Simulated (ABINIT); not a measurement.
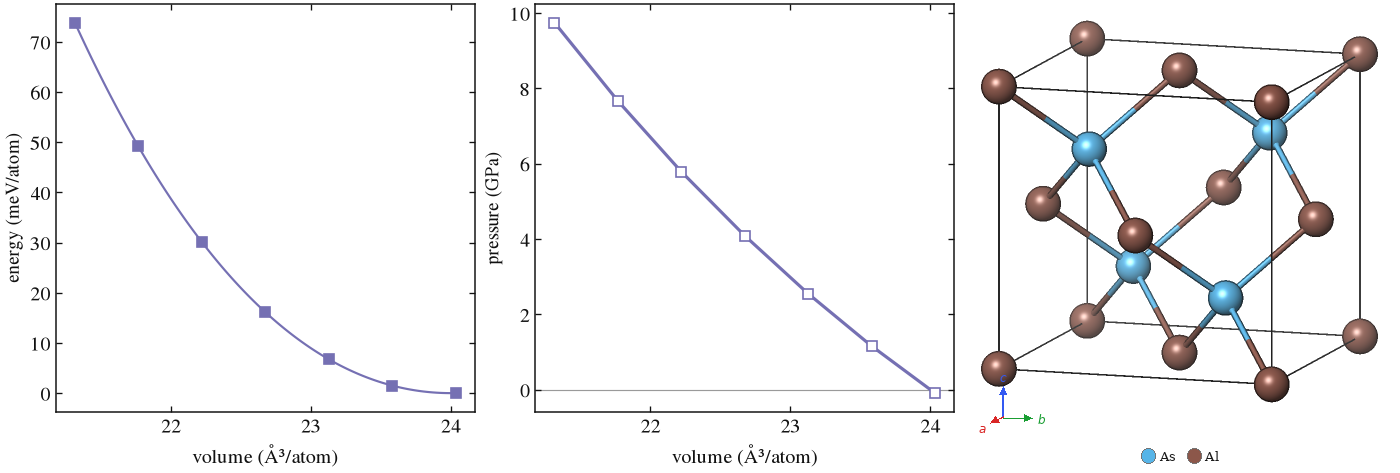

Calculation (ABINIT 10.8.3): plane-wave DFT, no spin polarisation; energies at scaled volumes of the given cell, shape and fractions fixed, counted from the fit's minimum, third-order Birch-Murnaghan fit. Level: RPBE.

k mesh 8×8×8; occupations Fermi–Dirac; smearing width 0.05 eV; potentials JTH PAW PBE v2.0; wave cutoff 544.2 eV; program settings ecut fine grid 1088.46 eV.

Cell as given: a = 4.003 Å, b = 4.003 Å, c = 4.003 Å, α = 60.00°, β = 60.00°, γ = 60.00°; 2 atoms.

Energy and pressure against volume for AlAs, space group F-43m (No. 216). The conventional cell is drawn beside the plot.

A third-order Birch–Murnaghan fit gives V0 = 24.00 Å³/atom, B0 = 63.9 GPa and B′ = 4.2. The energy falls from 73.86 meV/atom at volume 21.31 Å³/atom to 0.01 meV/atom at 24.04 Å³/atom. The pressure falls from 9.75 GPa at volume 21.31 Å³/atom to −0.09 GPa at 24.04 Å³/atom.

Limits of the calculation: the fit and the printed pressures don't fully agree, or the minimum lies near the end of the range; pressures at fixed basis lie under the slope of the energies.

Cost: the RPBE equation of state behind this (2 atoms in its input) took 53 s of wall time on one thread of AMD EPYC 9R45 (Zen 5). Launch command: `abinit run.abi > log 2>&1`. The host was shared, so the time is rough.
